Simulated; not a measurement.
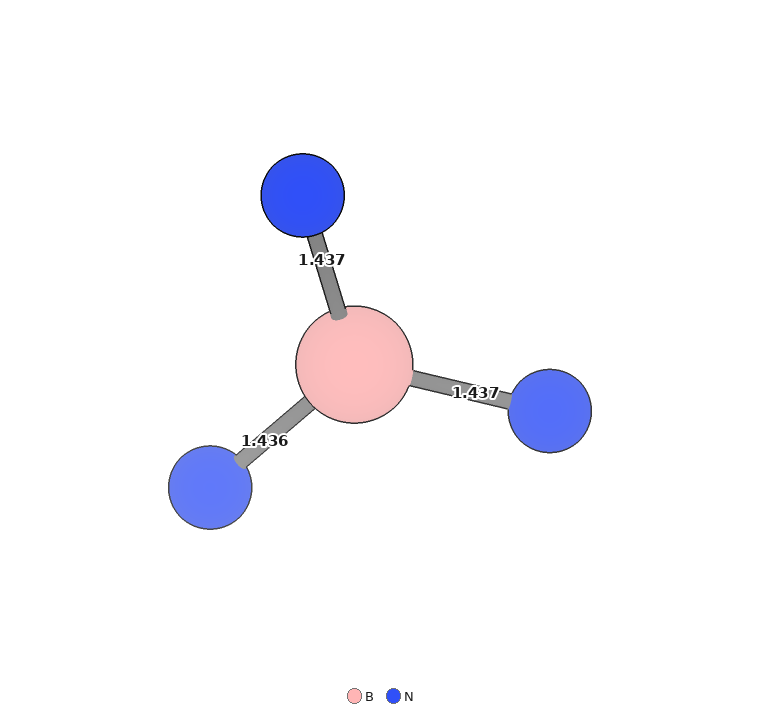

The surroundings of site B1 (at 0.500, 0.000, 0.500) in BN (Fmm2, No. 42), with bond lengths in Å.

Source of the atomic positions: the geometry relaxed with DFT LDA, scalar-relativistic, plane waves, PAW.

```xyz
8
Lattice="2.4902 0.0000 0.0000 0.0000 6.5563 0.0000 0.0000 0.0000 4.3066" Properties=species:S:1:pos:R:3 pbc="T T T"
B     1.2451    0.0000    2.1539
N     1.2451    0.0000    0.7174
B     1.2451    3.2781    0.0005
N     1.2451    3.2781    2.8707
B     0.0000    0.0000    0.0005
N     0.0000    0.0000    2.8707
B     0.0000    3.2781    2.1539
N     0.0000    3.2781    0.7174
```

Bond valence s = exp((R0 − d)/b), R0 fitted to published crystal structures with b = 0.37 Å; R0 in Å: B3+–N 1.483.

> Calculate the bond-valence sum of B1 from the bonds drawn.

1 × 1.135 + 2 × 1.132 = 3.40 v.u., against a formal valence of 3: overbonded (bonds short for this ion) by 0.40.

> And over the whole structure?

```
site              x, y, z  formal valence  bond-valence sum  difference
  B1  0.500, 0.000, 0.500              +3              3.51        0.51
  N1  0.500, 0.000, 0.167              −3              3.51        0.51
```

These sums include all anions within 5 Å. The global instability index (root mean square of the differences over all atoms) is 0.51 v.u.: above 0.2, which by the usual rule of thumb marks a strained structure, or a parameter that doesn't suit the bond. Cells relaxed with LDA tend to have short bonds, which raises the sums.

Run time: a run of the LDA cell relaxation behind this (2 atoms in its input) took 1.8 min on one thread (processor not recorded). The program was a development build.
